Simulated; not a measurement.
System: Ga$_{2}$SeS (slab).

Input file:

```
crystal:
  lattice:
    - [3.743, 0.0, 0.0]
    - [-1.8715, 3.2415330864, 0.0]
    - [0.0, 0.0, 35.4162695725]
  atoms:
    - { symbol: S, position: [0.6666666667, 0.3333333333, 0.4362319812] }
    - { symbol: Ga, position: [0.3333333333, 0.6666666667, 0.4646010338] }
    - { symbol: Ga, position: [0.3333333333, 0.6666666667, 0.5307163269] }
    - { symbol: Se, position: [0.6666666667, 0.3333333333, 0.5637157635] }
  periodic: [true, true, false]
basis:
  ecutwfc: 420
kpoints:
  mp_grid: { grid: [9, 9, 1] }
hamiltonian:
  xc: pbe
  dispersion: d3bj
scf:
  occupations: { method: gaussian, width: 0.02 }
output:
  forces: true
  stress: true
  eigenvalues: true
  write_density: true
  write_potential: true
  elf: true
  volumetric_format: npy
```

Run with:

```sh
dft run input.yaml --threads 1 --pin off --max-ram 3072MiB --backend cpu --events-out ev --progress --plain --runs-dir out
```

Not relaxed (largest force 0.8 eV/Å).

These are results of DFT PBE+D3(BJ), scalar-relativistic, plane waves, PAW, not measurements.

Predict the valence pseudo-density and electron localisation function between the atoms.

Ga–Ga (2.34 Å): ρ at the midpoint is about 0.52 e/Å³; the ELF peaks at about 0.65 between the atoms.
Ga–S (2.38 Å): ρ is about 0.51 e/Å³ halfway; the ELF peaks at about 0.90 in the valence shell of S, 0.8 Å from its nucleus, and is about 0.65 at the midpoint.
Ga–Se (2.46 Å): the density is about 0.5 e/Å³ at the midpoint; the ELF is about 0.70 at the midpoint.

Metal or insulator at this level of theory?

It is gapped, with a Kohn–Sham gap of 1.9 eV at the computed k-points, an upper bound to the gap of this method.

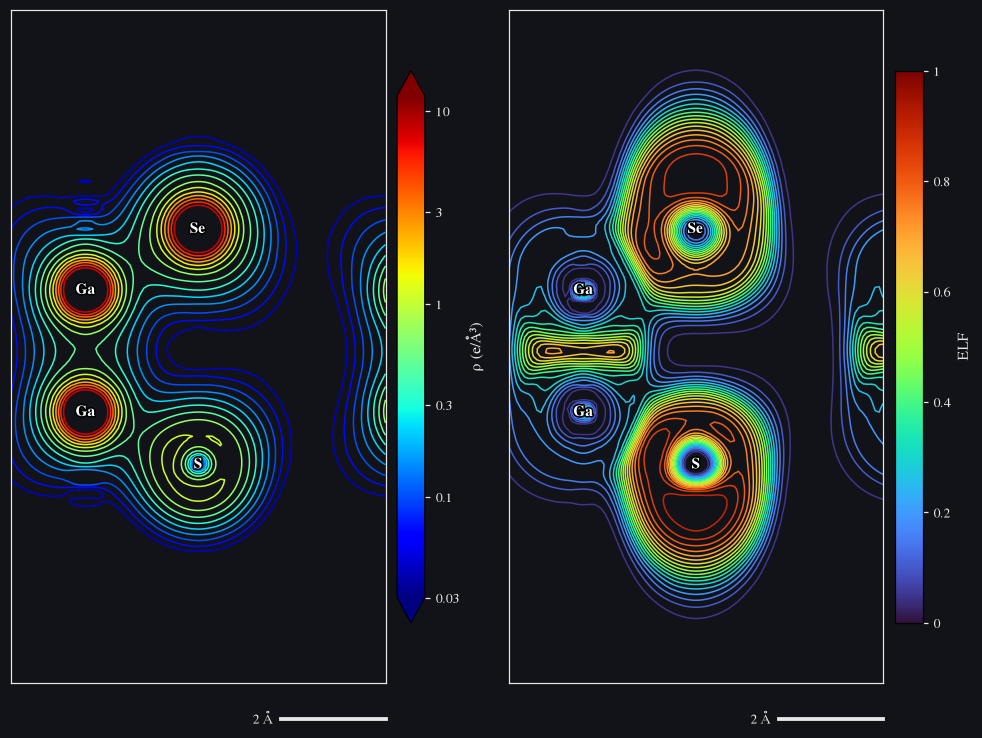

Computed valence pseudo-density and electron localisation function on the (110) plane of the calculation cell, a cut from vacuum to vacuum, in this order. 

The density is the valence pseudo-density of a PAW calculation; it isn't the true density close to the nuclei.

The PBE+D3(BJ) single point behind this (4 atoms in its input) needed 37 s of wall time on one thread of Arm Neoverse N1, with a peak memory of 0.55 GiB. The host was shared with other jobs. The program was a development build.
